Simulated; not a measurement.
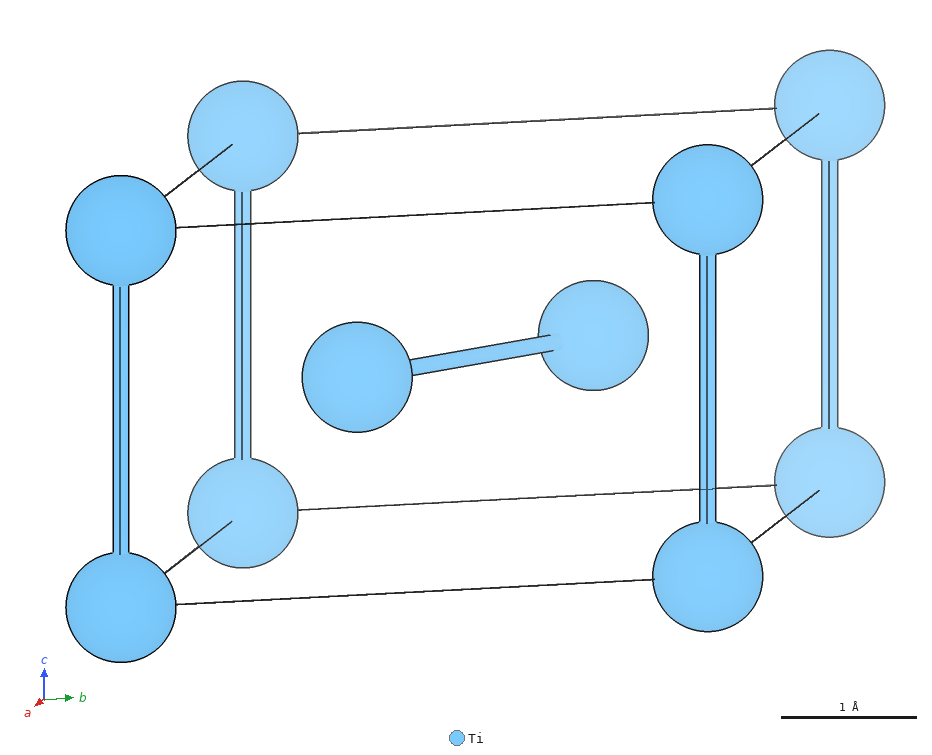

The image is a ball-and-stick drawing of a crystal, viewed slightly off an axis. The frame is the conventional unit cell; atoms at its boundary are shown with their periodic copies.

Lattice: a = 4.62 Å, b = 4.62 Å, c = 2.85 Å, α = 90.00°, β = 90.00°, γ = 120.00°.

The bonds drawn are Ti–Ti up to 2.99 Å (cut-off distances).

Q: What is the cell content?

A: 3 (titanium), counting shared atoms by their share.

Q: What is the Hermann-Mauguin symbol of the space group?

A: P6/mmm (No. 191), with Ti on 1a and Ti on 2d.

Q: Which prototype does it follow?

A: Ω phase (AlB₂-like).

The starting point was a structure listed in the Materials Project. Earlier steps of the study may have refined or changed the cell and positions. A calculation with the program used it as input.

Timing: the PBE phonon run behind this took 1.7 min of wall time on one thread of Intel Xeon 6975P-C (Granite Rapids), with a peak memory of 1.7 GiB. The host was shared, and the program was a development build.
